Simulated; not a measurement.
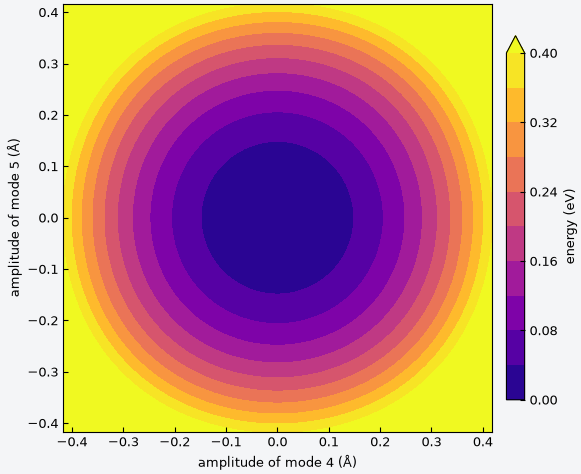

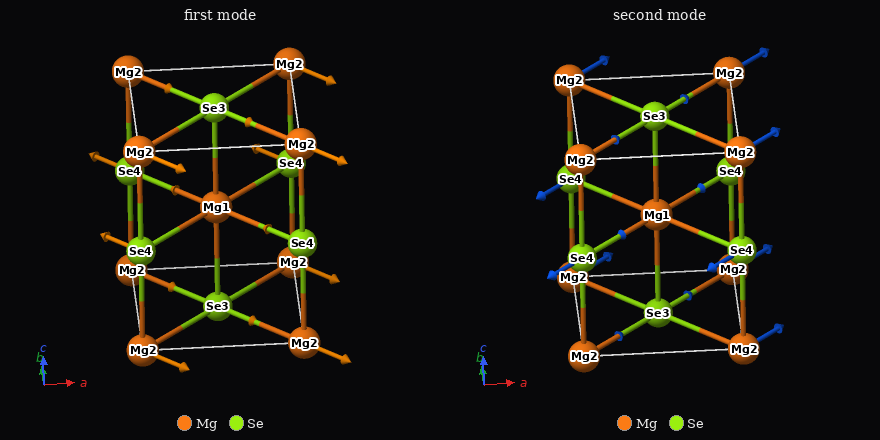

Energy landscape of MgSe (Fm-3m, No. 225; 4 atoms in the cell). 
- The energy is mapped over two normal modes frozen in (zone-centre modes of the 4-atom cell of this scan, which folds in the wave vector (0, 1/2, 1/2) of the primitive cell).
- The first coordinate is: amplitude of mode 4 (75 cm⁻¹), largest displacement; the second: amplitude of mode 5 (75 cm⁻¹), largest displacement.
- Nothing is relaxed (the cell and all other modes fixed).
- The grid has 11 × 11 points; 21 points were computed and 100 follow by symmetry.
- Points are written as (first, second).
- Energies: eV per cell, counted from the lowest grid point.
- The calculation used an electronic-structure code, DFT PBEsol, scalar-relativistic, plane waves, PAW. Settings: cutoff 520 eV, k-mesh 8×8×6 in the order of the run's cell vectors, gaussian smearing 0.05 eV, no spin polarisation.

The picture shows filled contours, one colour for all values above the top of the scale. Between grid points the surface is interpolated. The second picture is the structure at the lowest point

> Where are the wells?

The lowest grid point is at (0.000 Å, 0.000 Å). No other kind of well shows on this grid. The highest grid point, (−0.417 Å, −0.417 Å), lies 0.832 eV above the lowest. The gap on the k-mesh is 1.8 eV at the lowest point and runs from 0.9 to 1.8 eV over the map.

The values on the grid:

```csv
"second ↓, first →",−0.417,−0.334,−0.250,−0.167,−0.083,0.000,0.083,0.167,0.250,0.334,0.417
0.417,0.832,0.667,0.543,0.459,0.410,0.394,0.410,0.459,0.543,0.667,0.832
0.334,0.667,0.500,0.378,0.296,0.249,0.233,0.249,0.296,0.378,0.500,0.667
0.250,0.543,0.378,0.259,0.181,0.136,0.122,0.136,0.181,0.259,0.378,0.543
0.167,0.459,0.296,0.181,0.106,0.064,0.051,0.064,0.106,0.181,0.296,0.459
0.083,0.410,0.249,0.136,0.064,0.025,0.012,0.025,0.064,0.136,0.249,0.410
0.000,0.394,0.233,0.122,0.051,0.012,0.000,0.012,0.051,0.122,0.233,0.394
−0.083,0.410,0.249,0.136,0.064,0.025,0.012,0.025,0.064,0.136,0.249,0.410
−0.167,0.459,0.296,0.181,0.106,0.064,0.051,0.064,0.106,0.181,0.296,0.459
−0.250,0.543,0.378,0.259,0.181,0.136,0.122,0.136,0.181,0.259,0.378,0.543
−0.334,0.667,0.500,0.378,0.296,0.249,0.233,0.249,0.296,0.378,0.500,0.667
−0.417,0.832,0.667,0.543,0.459,0.410,0.394,0.410,0.459,0.543,0.667,0.832
```

Each point was launched as `dft run input.yaml --threads 1 --pin off --max-ram 2048MiB --backend cpu --events-out ev --progress --plain --runs-dir out`. Time for the 21 points that were run: 5.6 min on 1 thread of Arm Neoverse V2, on a shared host.
